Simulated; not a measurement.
Input

```
crystal:
  lattice:
    - [0.0, 3.9635, 3.9635]
    - [3.9635, 0.0, 3.9635]
    - [3.9635, 3.9635, 0.0]
  atoms:
    - { symbol: Pb, position: [0.0, 0.0, 0.0] }
    - { symbol: Pb, position: [0.25, 0.25, 0.25] }
    - { symbol: Au, position: [0.625, 0.625, 0.625] }
    - { symbol: Au, position: [0.125, 0.625, 0.625] }
    - { symbol: Au, position: [0.625, 0.625, 0.125] }
    - { symbol: Au, position: [0.625, 0.125, 0.625] }
basis:
  ecutwfc: 420
  fft_grid_basis: typed
kpoints:
  mp_grid: { grid: [8, 8, 8] }
hamiltonian:
  xc: pbe
scf:
  occupations: { method: gaussian, width: 0.05 }
  n_extra_bands: 6
output:
  forces: true
  stress: false
  eigenvalues: true
  bader: false
  write_density: false
  volumetric_format: npy
  band_densities:
    - { e_range: [-0.25, 0.25] }
    - { e_range: [-1.2, 0.0] }
    - { e_range: [0.0, 1.2] }
    - { e_range: [-11.18, -7.44] }
    - { e_range: [-7.44, -3.72] }
    - { e_range: [-16.98, -16.68] }
  dos:
    e_range: [-30, 8]
    de: 0.02
    method: { smearing: { sigma: 0.03, scheme: gaussian } }
    projected: { site_lists: { Au: [Au], Pb: [Pb] } }
checkpoint:
  read: start.run
  write: ck
  compress: false
  write_wavefunctions: false
  write_every: 100000
```

Command:

```sh
dft run input.yaml --threads 2 --pin off --max-ram 4096MiB --backend cpu --events-out ev --progress --plain --runs-dir out
```

The picture shows the conventional cell (a = 7.93 Å, b = 7.93 Å, c = 7.93 Å, α = 90.00°, β = 90.00°, γ = 90.00°).

Space group Fd-3m; the calculation finds a residual pressure of about 7 GPa at this fixed cell. Spin-orbit coupling, left out here, splits and shifts the levels of such heavy elements, by tenths of an eV up to several eV.

Computed with DFT PBE, scalar-relativistic, plane waves, PAW.

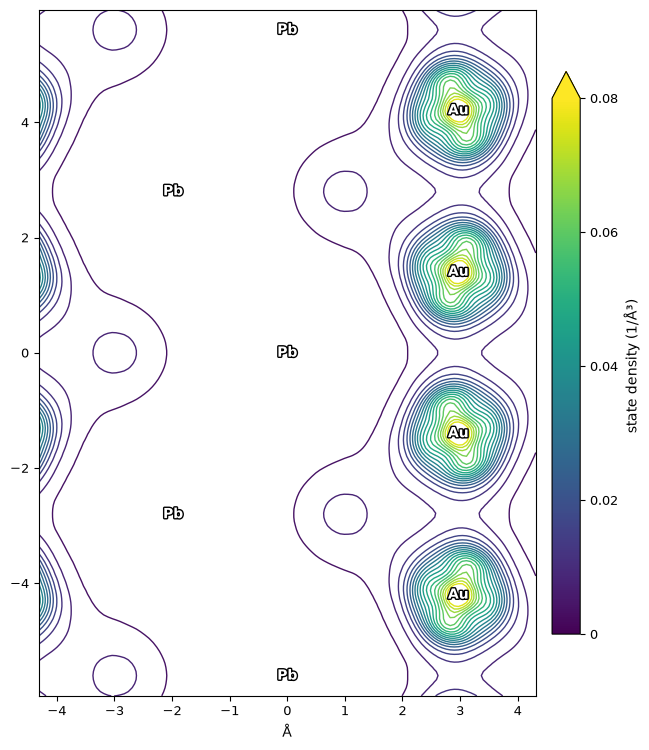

PbAu2. Density of the Kohn–Sham states from −7.4 to −3.7 eV about the Fermi level (the middle third of the occupied valence band), scaled to one electron a cell: a map on the (110) plane of the conventional cell.

In a PAW calculation such maps are meaningful between the atoms, not at the nuclei.

> Which atoms and orbitals make up these states?

Projected on a minimal set of atomic orbitals (Löwdin), they are Au 5d (80 %). In space (atomic cells sized by Bader volumes) the density divides as Au about 90 % and Pb about 10 %.

Cost of the run: 10 s on 2 threads of Arm Neoverse V1, on a shared host, peak memory 0.49 GiB.
